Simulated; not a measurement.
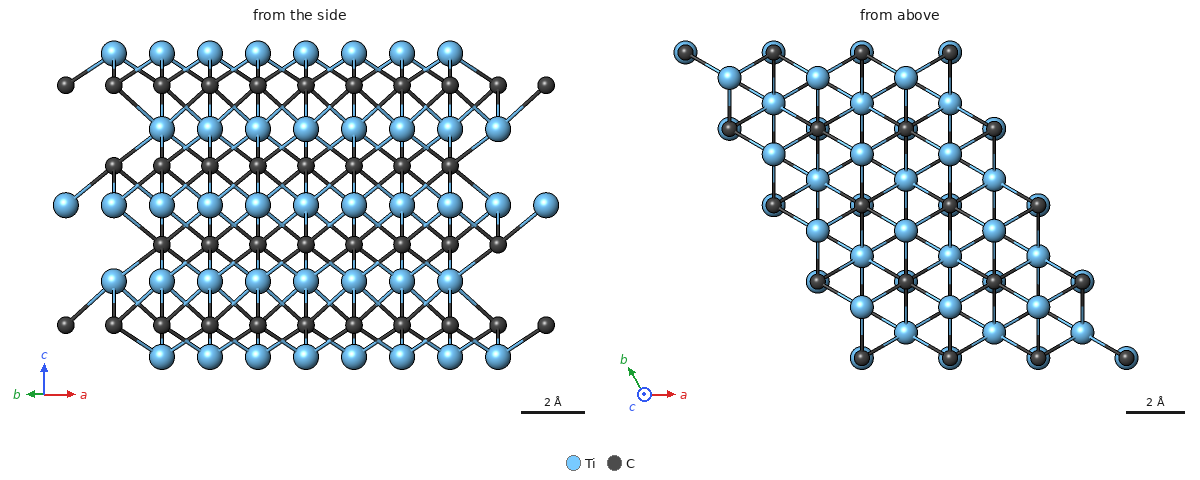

A ball-and-stick picture of a periodic slab, seen from the side and from above. The surface normal points up in side views; the vacuum is left out. 3×4 cells are drawn in the plane, with atoms at the edges repeated.

The cell holds 5 Ti, 4 C. The slab was cut from bulk TiC (Fm-3m).

> Which species face the vacuum on either side?

The top face ends in Ti, the bottom face in Ti. The two faces are alike.

> Give the thickness from the bottom atom to the top atom.

About 10 Å from the lowest to the highest atom.

> Count the planes and say what each contains, starting at the top.

Nine planes: Ti / C / Ti / C / Ti / C / Ti / C / Ti.

> Which (hkl) is this?

(1 1 1).

The initial geometry was a structure as deposited in the Crystallography Open Database, from which, or from its relaxed cell, a slab was cut. The atoms were relaxed in a fixed cell with DFT PBE, scalar-relativistic, plane waves, PAW.

The PBE relaxation behind this (9 atoms in its input) took 80 s on one thread of virtual AMD Turin (Zen 5), with a peak memory of 0.54 GiB. The host was shared, and the program was a development build.
